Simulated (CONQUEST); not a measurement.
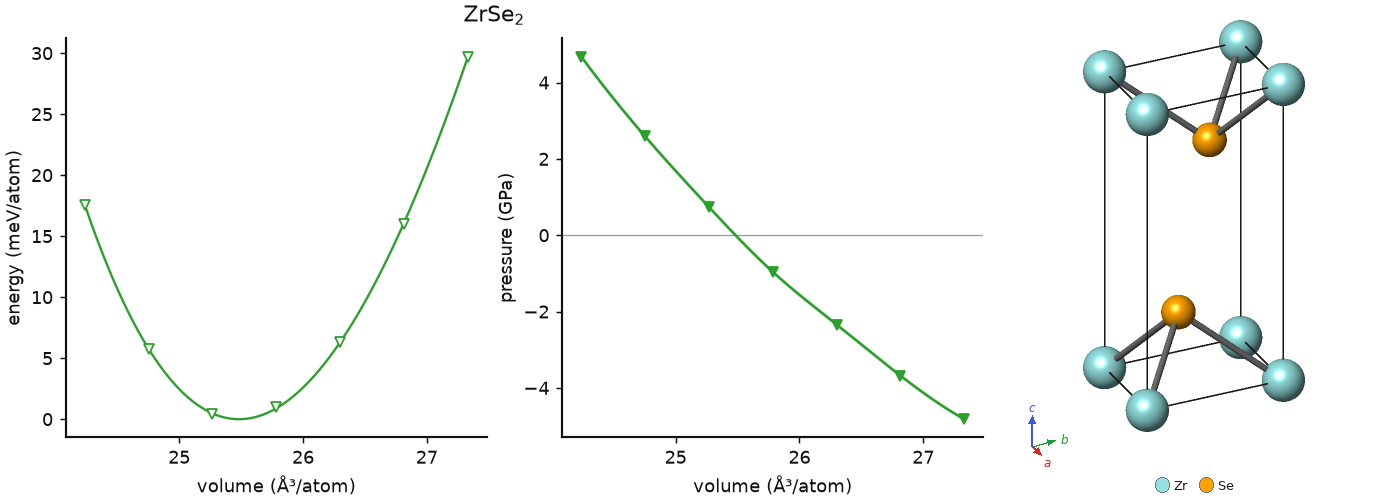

The plot gives the computed energy and pressure against volume for ZrSe₂, space group P-3m1 (No. 164). The conventional cell is drawn beside the plot.

Cell as given: a = 3.798 Å, b = 6.192 Å, c = 6.578 Å, α = 90.00°, β = 90.00°, γ = 90.00°; 6 atoms.

Computed with CONQUEST 1.3: DFT in numerical atomic orbitals with pseudopotentials, no spin polarisation; energies at scaled volumes of the given cell, shape and fractions fixed, counted from the fit's minimum, third-order Birch-Murnaghan fit. Level: PBEsol.

```
         setting                            value
          k mesh                            7×5×4
     occupations                      Fermi–Dirac
  smearing width                          0.05 eV
      potentials             PseudoDojo NC PBEsol
program settings  basis DZP, grid points 36,60,64
```

The numbers behind the figure:

```json
{"volume (Å³/atom)": "24.24", "energy (meV/atom)": "17.57", "pressure (GPa)": "4.68"}
{"volume (Å³/atom)": "24.75", "energy (meV/atom)": "5.77", "pressure (GPa)": "2.59"}
{"volume (Å³/atom)": "25.27", "energy (meV/atom)": "0.41", "pressure (GPa)": "0.74"}
{"volume (Å³/atom)": "25.78", "energy (meV/atom)": "0.97", "pressure (GPa)": "-0.96"}
{"volume (Å³/atom)": "26.30", "energy (meV/atom)": "6.33", "pressure (GPa)": "-2.34"}
{"volume (Å³/atom)": "26.82", "energy (meV/atom)": "16.02", "pressure (GPa)": "-3.68"}
{"volume (Å³/atom)": "27.33", "energy (meV/atom)": "29.72", "pressure (GPa)": "-4.82"}
```

Limits of the calculation: the atomic fractions, and in a volume scan the shape, are frozen while scaling, which makes layered, chain and framework solids too stiff.

Run time: the PBEsol equation of state behind this took 20 min of wall time on one thread of AMD EPYC 7R43 (Zen 3). The host was shared with other jobs.
